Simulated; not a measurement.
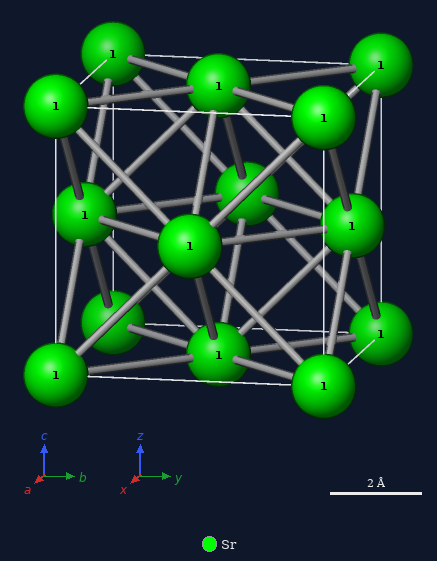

A scan of solid Sr (Fm-3m): the cell is strained equally along x and y and separately along z, with the atoms kept at their fractional coordinates. x, y and z are the Cartesian axes of the input. The picture shows the reference cell. A ball-and-stick model of the conventional cell (4 times the calculation's cell), seen slightly off an axis. Lengths and directions refer to the drawn axes.

Theory: DFT PBEsol, scalar-relativistic, plane waves, PAW. (plane-wave cutoff 420 eV; k-point mesh 10 × 10 × 10; occupations gaussian; smearing width 0.03 eV; no spin polarisation). Energies (free energies at the smearing named) are counted from the cell as listed in its source, which wasn't relaxed.

The input:
```yaml
crystal:
  lattice:
    - [0.0, 3.04235, 3.04235]
    - [3.04235, 0.0, 3.04235]
    - [3.04235, 3.04235, 0.0]
  atoms:
    - { symbol: Sr, position: [0.0, 0.0, 0.0] }
basis:
  ecutwfc: 420
kpoints:
  mp_grid: { grid: [10, 10, 10] }
hamiltonian:
  xc: pbesol
scf:
  occupations: { method: gaussian, width: 0.03 }
output:
  forces: true
  stress: true
  eigenvalues: true
  write_density: true
  write_potential: true
  elf: true
  volumetric_format: npy
```

Command:
```bash
dft run input.yaml --threads 1 --pin off --max-ram 2560MiB --backend cpu --events-out ev --progress --plain --runs-dir out
```

### Predict the energy profile on a grid with rows −0.080, −0.040, 0.000, 0.040, 0.080 and columns −0.080, −0.040, 0.000, 0.040, 0.080 (strain along x and y; strain along z).

Rows: strain along x and y; columns: strain along z; values in meV/atom.

|  | −0.080 | −0.040 | 0.000 | 0.040 | 0.080 |
| --- | --- | --- | --- | --- | --- |
| −0.080 | 44.7 | 18.2 | 3.1 | −0.4 | 6.8 |
| −0.040 | −1.2 | −11.6 | −13.9 | −7.0 | 7.9 |
| 0.000 | −13.5 | −9.7 | 0.0 | 15.4 | 37.4 |
| 0.040 | 0.4 | 15.6 | 34.9 | 59.1 | 87.4 |
| 0.080 | 35.7 | 60.3 | 88.1 | 119.5 | 155.2 |

In pairs of (strain along x and y; strain along z): the lowest computed point lies at (−0.040, 0.000) (−13.9 meV/atom), the highest at (0.080, 0.080) (155.2 meV/atom). The valley is tilted: raising the in-plane strain is made harder by raising the strain along z. Over the ranges scanned the energy rises more along the first axis, the in-plane strain. The pressure runs from −2.3 GPa at (0.080, 0.080) to 2.7 GPa at (−0.080, −0.080).

As a map, interpolated between the computed points (dots):

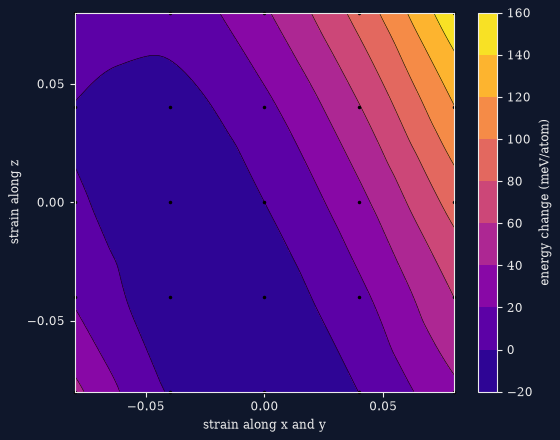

Timing: 25 of the runs behind this (PBEsol single point) needed 1.1 to 4.3 s of wall time each (median 2.2 s), on one thread of Arm Neoverse V2. The hosts were shared, so the times are rough. The program was a development build.
